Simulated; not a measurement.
## Electronic structure of GaSb (slab) in real space

```cif
data_structure
_symmetry_space_group_name_H-M 'P 1'
_symmetry_Int_Tables_number 1
_cell_length_a 4.3213
_cell_length_b 6.1112
_cell_length_c 25.8032
_cell_angle_alpha 90.000
_cell_angle_beta 90.000
_cell_angle_gamma 90.000
_cell_volume 681.42
loop_
_atom_site_label
_atom_site_type_symbol
_atom_site_fract_x
_atom_site_fract_y
_atom_site_fract_z
_atom_site_occupancy
Ga1 Ga 0.50000 0.44146 0.31113 1
Sb1 Sb 0.00000 0.23390 0.27998 1
Ga2 Ga 0.00000 0.02219 0.37035 1
Sb2 Sb 0.50000 0.77077 0.37627 1
Ga3 Ga 0.50000 0.51632 0.46012 1
Sb3 Sb 0.00000 0.26537 0.45606 1
Ga4 Ga 0.00000 0.01631 0.53988 1
Sb4 Sb 0.50000 0.76537 0.54394 1
Ga5 Ga 0.50000 0.52219 0.62965 1
Sb5 Sb 0.00000 0.27077 0.62373 1
Ga6 Ga 0.00000 0.94146 0.68887 1
Sb6 Sb 0.50000 0.73390 0.72002 1
```

The calculation used DFT PBEsol, scalar-relativistic, plane waves, PAW.

The density is the valence pseudo-density of a PAW calculation; it isn't the true density close to the nuclei.

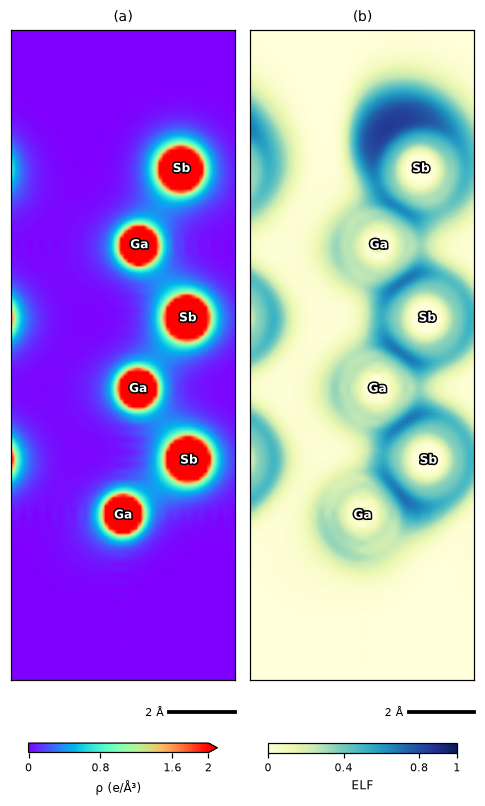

Figure 1. (a) valence charge density (pseudo); (b) ELF on the (100) plane of the calculation cell, a cut from vacuum to vacuum.

> Read the bonding off the picture.

Atoms in the plane: Ga and Sb. Ga–Sb (2.62 Å): ρ at the midpoint is about 0.43 e/Å³; the ELF peaks at about 0.70 between the atoms. Ga–Sb (2.66 Å): ρ is about 0.4 e/Å³ halfway; the ELF peaks at about 0.70 between the atoms. The density dies away to nearly zero in the vacuum. The features right at Ga lie inside the PAW spheres, where the map follows smoothed inner orbitals and isn't to be read closely.

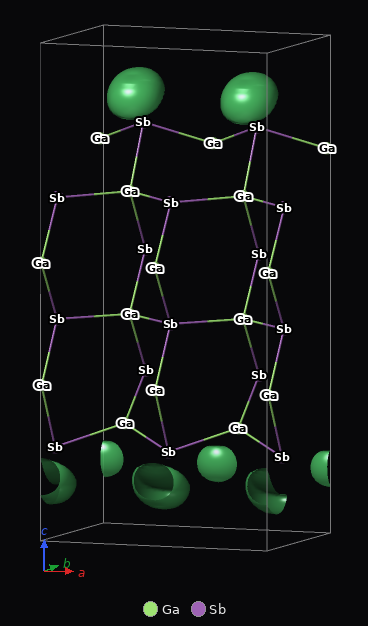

Figure 2. Isosurface of the electron localisation function at 0.75 (green), seen slightly off an axis. Only the valence region is drawn (cores and ρ < 0.01 e/Å³ removed). Sticks mark near contacts.

> Identify the bonds, lone pairs and shells in this picture.

At this value the surface marks out two lobes on Sb, pointing away from the bonds (lone pairs), counted in one cell of 12 atoms. Counts are for one cell; the picture repeats the cell along the surface.

> Metal or insulator at this level of theory?

It is gapped, with a Kohn–Sham gap of 0.45 eV at the computed k-points (the band edges may lie off the mesh, which would make the gap smaller).

Time and hardware: the PBEsol relaxation behind this (12 atoms in its input) took 16 min (wall time) on one thread of Intel Xeon Platinum 8259CL (Skylake/Cascade Lake), with a peak memory of 1.5 GiB. The command was `dft run input.yaml --threads 1 --pin off --max-ram 2560MiB --backend cpu --events-out ev --progress --plain --runs-dir out`. The host was shared with other jobs. The program was a development build.
